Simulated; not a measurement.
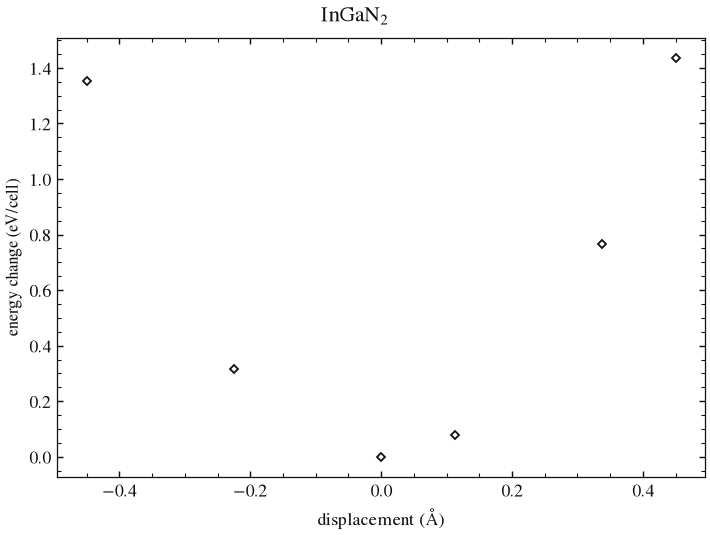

The figure shows the energy change against displacement for InGaN₂, space group P3m1 (No. 156).

Structure:
```xyz
4
Lattice="3.3594 0.0000 0.0000 -1.6797 2.9093 0.0000 0.0000 0.0000 5.5049" Properties=species:S:1:pos:R:3 pbc="T T T"
In    0.0000    0.0000    5.4919
Ga    1.6797    0.9698    2.7276
N     1.6797    0.9698    0.8048
N     0.0000    0.0000    3.3155
```

How it was computed, with an electronic-structure code: one atom of a crystal moved along a line, all else fixed, by plane-wave density functional theory with PAW datasets, free energies less that of the undisturbed cell, pressure positive in compression; scalar-relativistic. Level: r2SCAN, no spin polarisation.

```csv
setting,value
wave cutoff,500 eV
k mesh,12×12×6
occupations,Gaussian
smearing width,0.05 eV
k shift,"(0, 0, 0) (mesh steps)"
start,relaxed
moved atom,4
direction,"(0, -0.6113, -0.7914) (Cartesian unit vector)"
```

From this curve and the settings, what does the calculation give for the force along the direction (sum over moved atoms), pressure and gap on the k mesh at the same points?

The force along the direction (sum over moved atoms) falls from 6.5 eV/Å at displacement −0.4500 Å to −7.1 eV/Å at 0.4500 Å, and changes sign near 0.00 Å. The pressure goes from 9.456 GPa at displacement −0.4500 Å to 8.435 GPa at 0.4500 Å, not monotonically, with a low of −0.007 GPa at 0.0000 Å. The gap on the k mesh stays open and runs from 0.646 eV at displacement −0.4500 Å to 0.473 eV at 0.4500 Å, with its largest value, 0.685 eV, at −0.2250 Å.

```json
{"displacement (Å)": "-0.4500", "force along the direction (sum over moved atoms) (eV/Å)": "6.5", "pressure (GPa)": "9.456", "gap on the k mesh (eV)": "0.646"}
{"displacement (Å)": "-0.2250", "force along the direction (sum over moved atoms) (eV/Å)": "2.9", "pressure (GPa)": "2.596", "gap on the k mesh (eV)": "0.685"}
{"displacement (Å)": "0.0000", "force along the direction (sum over moved atoms) (eV/Å)": "0.0", "pressure (GPa)": "-0.007", "gap on the k mesh (eV)": "0.669"}
{"displacement (Å)": "0.1125", "force along the direction (sum over moved atoms) (eV/Å)": "-1.4", "pressure (GPa)": "0.228", "gap on the k mesh (eV)": "0.646"}
{"displacement (Å)": "0.3375", "force along the direction (sum over moved atoms) (eV/Å)": "-4.9", "pressure (GPa)": "4.263", "gap on the k mesh (eV)": "0.555"}
{"displacement (Å)": "0.4500", "force along the direction (sum over moved atoms) (eV/Å)": "-7.1", "pressure (GPa)": "8.435", "gap on the k mesh (eV)": "0.473"}
```

Time and hardware: 6 of the runs behind this (r2SCAN single point; inputs of 4 atoms) needed 25 to 52 s of wall time each (median 50 s), on one thread of AMD EPYC 7R43 (Zen 3). Launch command: `dft run input.yaml --threads 1 --pin off --max-ram 2560MiB --backend cpu --events-out ev --progress --plain --runs-dir out`. The hosts were shared, and the program was a development build.
